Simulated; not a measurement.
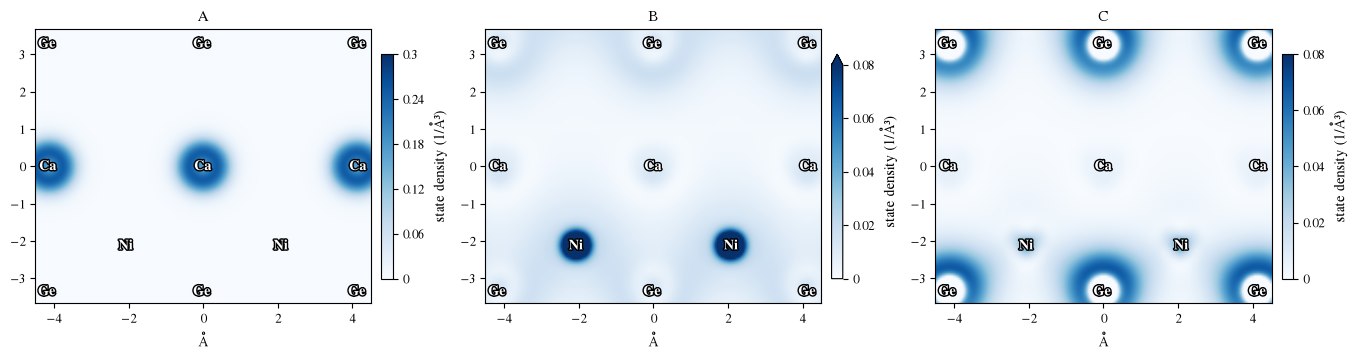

CaNiGe: densities of the states in three energy windows, on the (010) plane of the conventional cell.

Space group P4/nmm; computed without spin polarisation. The cell comes from a database of computed structures, not from a measurement.

The calculation used DFT PBE, scalar-relativistic, plane waves, PAW.

In a PAW calculation such maps are meaningful between the atoms, not at the nuclei.

```
Ca Ni Ge
1.0
     4.15426    0.00000    0.00000
     0.00000    4.15426    0.00000
     0.00000    0.00000    6.63788
Ca Ni Ge
2 2 2
Direct
  0.00000 0.50000 0.32052
  0.50000 0.00000 0.67948
  0.00000 0.00000 0.00000
  0.50000 0.50000 0.00000
  0.00000 0.50000 0.81514
  0.50000 0.00000 0.18486
```

Match the panels to the energy ranges (zero at the Fermi level): −21.90 to −21.72 eV, −10.4 to −8.2 eV and −4.8 to −3.2 eV.

Answer. Panel A: −21.90 to −21.72 eV, a separate group of bands (semicore or deep states), mainly Ca 3p (over 95 %).
Panel B: −4.8 to −3.2 eV, the lower third of the occupied valence band, mainly Ge 4p (50 %), Ni 3d (25 %) and Ni 4s (10 %).
Panel C: −10.4 to −8.2 eV, a separate group of bands, mainly Ge 4s (70 %) and Ni 4s (15 %).
The characters are Löwdin shares on a minimal set of atomic orbitals. At the bottom of an sp band the diffuse p orbitals of such a set take a share of s-like charge between the atoms, so the p share there is overstated.

Of two timed runs behind this (inputs of 6 atoms), the shorter needed 34 s of wall time and the longer 64 s, on 2 threads of Arm Neoverse N1. Launch command: `dft run input.yaml --threads 2 --pin off --max-ram 4096MiB --backend cpu --events-out ev --progress --plain --runs-dir out`. The hosts were shared with other jobs. The program was a development build.
